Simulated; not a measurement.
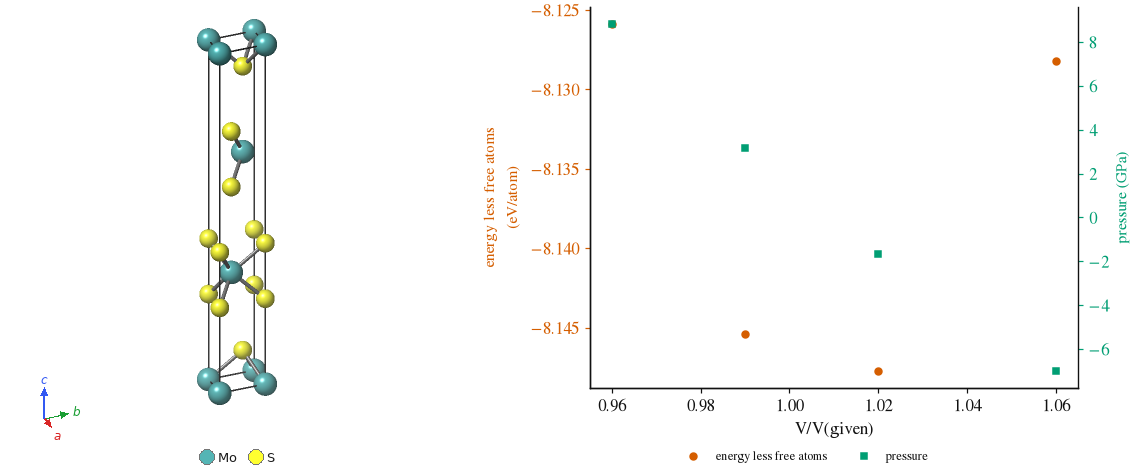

The figure shows the energy less free atoms and pressure against V/V(given) for MoS₂, space group R3m (No. 160). The conventional cell is drawn beside the plot.

Cell as given: a = 6.390 Å, b = 6.390 Å, c = 6.390 Å, α = 28.66°, β = 28.66°, γ = 28.66°; 3 atoms.

Method: periodic Kohn-Sham DFT of a crystal at fixed atoms, scaled to the stated factor times the given cell; pressure positive in compression, energy less spherical unpolarised free atoms. Level: LDA.

- method: all-electron LAPW
- relativity: scalar
- k mesh: 15×15×15
- occupations: Fermi–Dirac
- smearing width: 0.05 eV
- basis error target: 1 (meV/atom)
- nucleus: Gaussian

V(given) is 17.68 Å³/atom.

**Where is the energy less free atoms lowest, and are there other minima?**

The lowest computed point is at V/V(given) 1.02 (−8.1477 eV/atom), and no other minimum shows among the points.

**Read off the course of the pressure.**

It falls from 8.8 GPa at V/V(given) 0.96 to −7.0 GPa at 1.06, and changes sign near 1.01.

Caveats: the atomic fractions, and in a volume scan the shape, are frozen while scaling, which makes layered, chain and framework solids too stiff.

Run times: 4 timed runs behind this (inputs of 3 atoms) took 3 to 3.2 min of wall time each, on one thread of Intel Xeon Platinum 8488C (Sapphire Rapids). Launch command: `dft run input.yaml --threads 1 --pin off --max-ram 4096MiB --backend cpu --events-out ev --progress --plain --runs-dir out`. The hosts were shared with other jobs. The program was a development build.
